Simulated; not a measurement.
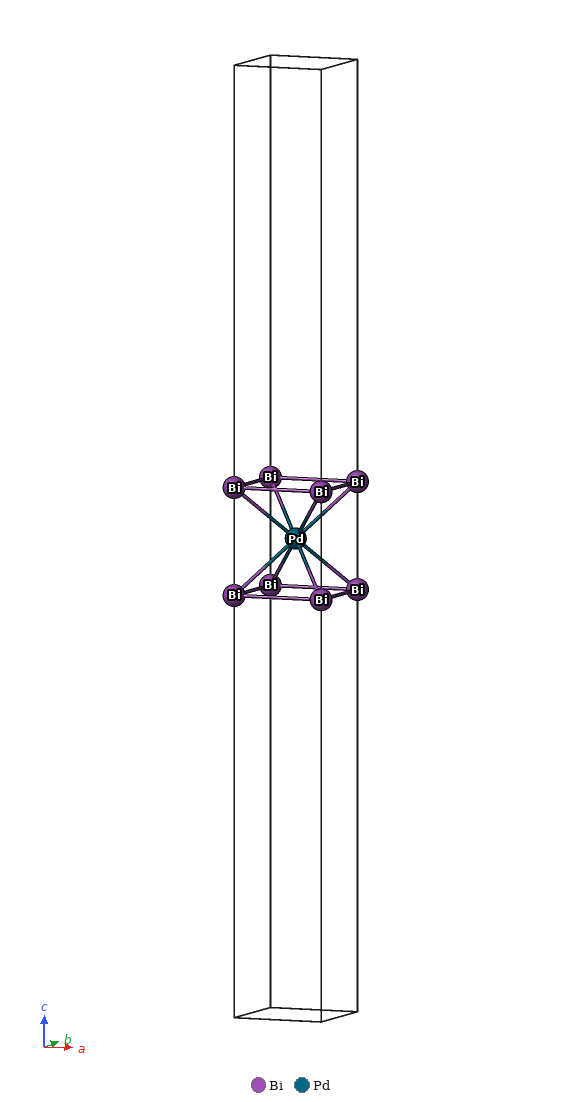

The figure gives a ball-and-stick picture of the atoms, viewed slightly off an axis. One simulation cell is framed, with atoms on its boundary repeated.

Give a description of the structure.

- The formula is Bi$_{2}$Pd.
- Cell content 2 Bi, 1 Pd; Z = 1.
- The Bi atoms are each bonded to four Bi and four Pd. Pd bonds to eight Bi in a distorted cubic arrangement.
- The contacts within bonding distance build Bi2Pd layers parallel to (001).

Starting structure: a structure based on an entry of the Crystallography Open Database, from which a slab or single sheet was cut. Earlier steps of the study may have refined or changed the cell and positions. It was run through an electronic-structure code as a DFT input.

Time and hardware: the PBE+D3(BJ) single point behind this (3 atoms in its input) needed 29 s (wall time) on 4 threads of Arm Neoverse V1, with a peak memory of 0.97 GiB. The host was shared with other jobs. The program was a development build.
